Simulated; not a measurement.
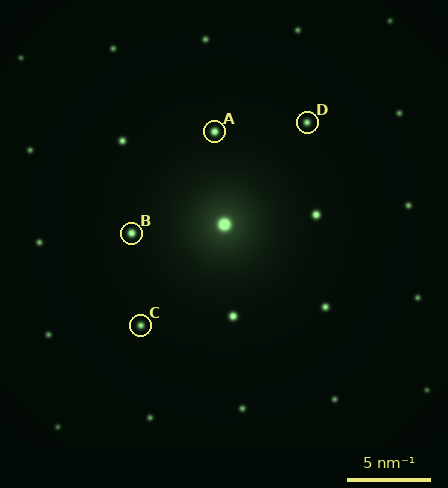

The pattern is a kinematic simulation for 100 kV electrons (no multiple scattering; isotropic B = 0.3 Å²). The zone axis points towards the electron source and the pattern is seen from the source side.

Cr, space group Fm-3m (No. 225), a = 3.578 Å. Structure: the end point of a relaxation with DFT PBEsol, scalar-relativistic, plane waves, PAW.

```cif
data_structure
_symmetry_space_group_name_H-M 'Fm-3m'
_symmetry_Int_Tables_number 225
_cell_length_a 3.5783
_cell_length_b 3.5783
_cell_length_c 3.5783
_cell_angle_alpha 90.000
_cell_angle_beta 90.000
_cell_angle_gamma 90.000
_cell_volume 45.82
loop_
_atom_site_label
_atom_site_type_symbol
_atom_site_symmetry_multiplicity
_atom_site_Wyckoff_symbol
_atom_site_fract_x
_atom_site_fract_y
_atom_site_fract_z
_atom_site_occupancy
Cr1 Cr 4 a 0.00000 0.00000 0.00000 1
```

Spot A is indexed -2 0 0 and spot B 0 -2 0.

Q: Index the other marked spots.

A: C = −A + B = 2 -2 0 (d = 1.265 Å). D = A − B = -2 2 0 (d = 1.265 Å).

Q: Give [uvw].

A: The cross product of A and B is parallel to [001]; every spot obeys hu + kv + lw = 0.

Q: What are the spacings of A and B and the angle between them?

A: d(A) = 1.789 Å, d(B) = 1.789 Å, and the angle is 90.0°.

Run time: the PBEsol cell relaxation behind this took 16 s of wall time on one thread (processor not recorded). The program was a development build.
